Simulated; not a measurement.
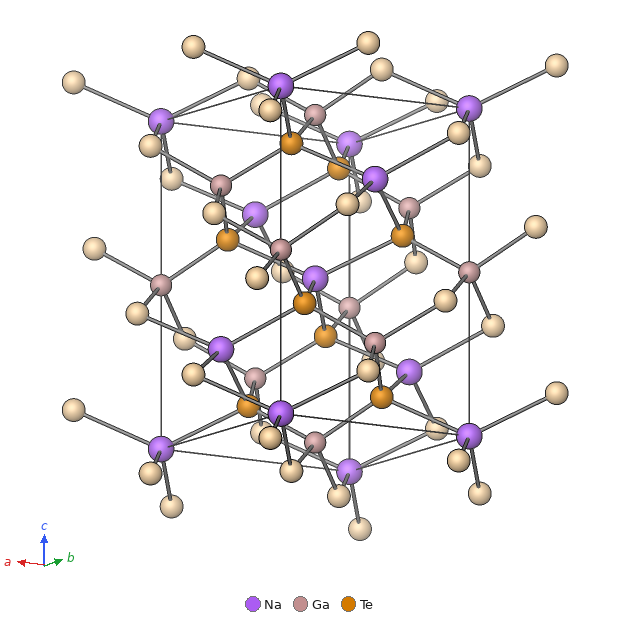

View from a general direction, drawn as a ball-and-stick model. The conventional unit cell is outlined; an atom on or near a face, edge or corner is repeated at each equivalent position. Atoms of adjacent cells appear where they bond to atoms in the box, in fainter colours.

The box has a = 7.14 Å, b = 7.14 Å, c = 10.66 Å, α = 90.00°, β = 90.00°, γ = 90.00°.

Bonds are drawn for Ga–Te up to 3.31 Å, Na–Te up to 3.92 Å (cut-off distances).

The composition is NaGaTe2.

Question: Which crystal system and lattice type is this?

Answer: Body-centred tetragonal.

Question: Determine the space group.

Answer: I-42d (No. 122), with Na on 4a, Ga on 4b and Te on 8d.

Question: Describe the connectivity.

Answer: The bonds build a three-dimensional framework.

It derives from a structure listed in the Materials Project. Earlier steps of the study may have refined or changed the cell and positions. A calculation with the program used it as input.

Cost: the PBE single point behind this (16 atoms in its input) took 10 s on 4 threads of Arm Neoverse V2. The command was `dft run input.yaml --threads 4 --pin off --max-ram 5120MiB --backend cpu --events-out ev --progress --plain --runs-dir out`. The host was shared, and the program was a development build.
